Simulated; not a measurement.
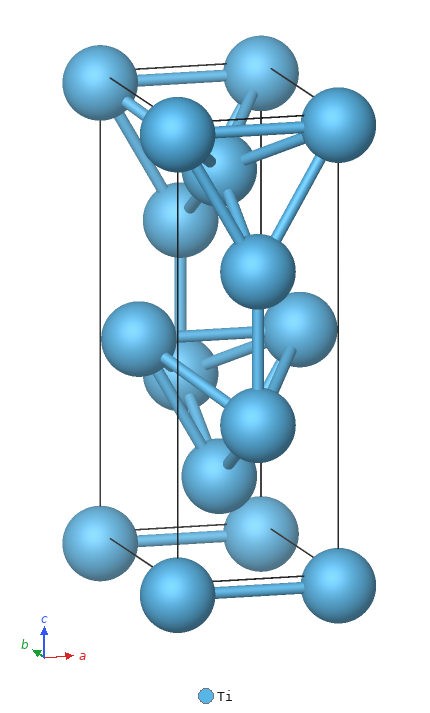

View slightly off an axis, drawn as a ball-and-stick model. The edges of the conventional unit cell are marked.

Contacts drawn as bonds: Ti–Ti up to 2.95 Å (cut-off distances).

How many atoms count towards one cell?

6 (titanium), counting shared atoms by their share.

State the lattice type.

Base-centred orthorhombic.

Which of the 230 space groups is it?

Amm2 (No. 38), with Ti on 2a, Ti on 2b and Ti on 2b.

Starting structure: a structure listed in the Materials Project. The cell was then strained or its atoms displaced on purpose. It went into a calculation with the program.

At this level of theory the run's own cell isn't at rest (force components up to 0.8 eV/Å), so its distances can differ from those at equilibrium, the more so the softer the solid.

The r2SCAN single point behind this (3 atoms in its input) needed 22 s of wall time on 2 threads of virtual AMD Turin (Zen 5), with a peak memory of 0.92 GiB. The host was shared with other jobs. The program was a development build.
